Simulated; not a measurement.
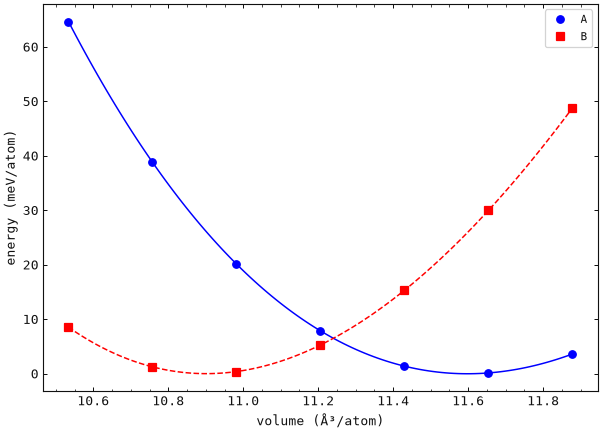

The figure compares two calculations of the energy against volume, each curve from its own zero. The first is for AlCo, space group Pm-3m (No. 221).

The cell holds 2 atoms.

Computed with an electronic-structure code: plane-wave DFT, collinear spins; energies at scaled volumes of the given cell, shape and fractions fixed, counted from the fit's minimum, third-order Birch-Murnaghan fit. Level: LDA, collinear spin.

```json
{"setting": "k mesh", "value": "9×9×9"}
{"setting": "occupations", "value": "Fermi–Dirac"}
{"setting": "smearing width", "value": "0.05 eV"}
{"setting": "potentials", "value": "built-in PAW"}
{"setting": "wave cutoff", "value": "420 eV"}
{"setting": "density cutoff", "value": "1680 eV"}
```

In the second, the level changes from LDA to PBE.

Q: Which of A and B is the second calculation, and what did the change do?

A: A. The equilibrium volume rises from 10.90 to 11.60 Å³/atom (+6.4 %) and the bulk modulus falls from 208 to 179 GPa (−14 %). As usual, the local density approximation binds more tightly than this gradient-corrected functional.

V0 and the bulk modulus come from third-order Birch–Murnaghan fits.

Run times: 16 timed runs behind this (inputs of 2 atoms) needed 2 to 32 s of wall time each (median 4.1 s), on 1 to 2 threads of AMD EPYC 7571 or Intel Xeon at 2.3 GHz. Among them: LDA single point (7 runs), 2 to 3.8 s each on one thread; PBE equation of state, 32 s on 2 threads. This isn't a like-for-like benchmark. The hosts were shared, so the times are rough. The program was a development build.
